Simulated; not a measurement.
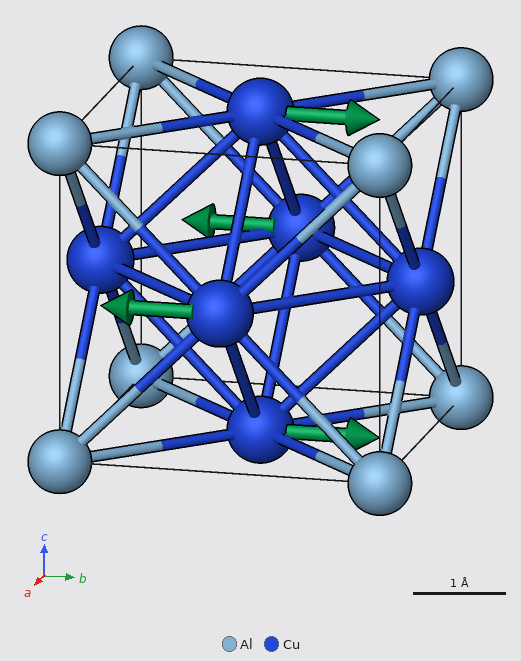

The lowest optical mode of crystalline AlCu3, space group Pm-3m (No. 221), at the zone centre. The green arrows give the relative displacements of the atoms. The picture is a ball-and-stick view of the cell of the calculation, seen slightly off an axis.

These are results of an electronic-structure code, DFT LDA, scalar-relativistic, plane waves, PAW, not measurements. Settings: plane-wave cutoff 420 eV; k-point mesh 12 × 12 × 12; occupations fermi dirac; smearing width 0.15 eV; no spin polarisation.

The frequencies depend somewhat on the k-mesh and the smearing.

### Is this crystal at a minimum with respect to the drawn distortion?

Yes: this softest mode has a real frequency, and so have all others here. That speaks for this wave vector alone: the rest of the zone isn't judged here. This is the T₂u mode (triply degenerate; one member of the set is drawn) at 5.05 THz, the lowest optical level, silent by symmetry (neither infrared- nor Raman-active). The Al atoms stay at rest; atoms of one kind move against one another, with no net shift of their sublattice.

Cost: the LDA phonon run behind this needed 69 min of wall time on 2 threads of Arm Neoverse V1, with a peak memory of 4.5 GiB. Command: `dft run input.yaml --threads 2 --pin off --max-ram 6144MiB --backend cpu --events-out ev --progress --plain --runs-dir out`. The host was shared, and the program was a development build.
